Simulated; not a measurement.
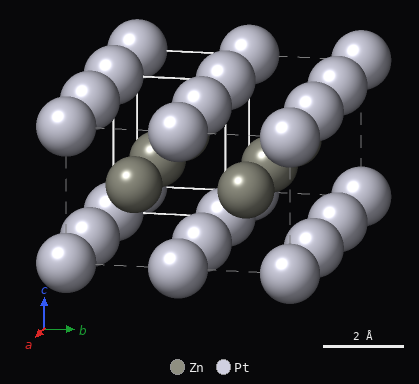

Drawn in the spheres-only manner and seen slightly off an axis. 3×2×1 cells are drawn; the solid outline is the conventional unit cell.

ZnPt, space group P4/mmm (No. 123), a = 2.88 Å, b = 2.88 Å, c = 3.53 Å, α = 90.00°, β = 90.00°, γ = 90.00°.

Computational set-up: DFT PBE, scalar-relativistic, plane waves, PAW, E_cut = 420 eV, 12×12×10 k-mesh, Gaussian smearing of 0.1 eV, no spin polarisation.

Question: What does the calculation say: metal or gapped?

Answer: No gap: in this calculation bands cross the Fermi level.

Question: Under what pressure is the structure?

Answer: The computed pressure is 0.0 GPa, close to zero.

It goes back to a structure based on an entry of the Crystallography Open Database. Earlier steps of the study may have refined or changed the cell and positions. A calculation with the program used it as input.

Timing: the PBE single point behind this (2 atoms in its input) took 1 s of wall time on 2 threads of AMD EPYC 9B45 (Zen 5), with a peak memory of 0.52 GiB. The host was shared, and the program was a development build.
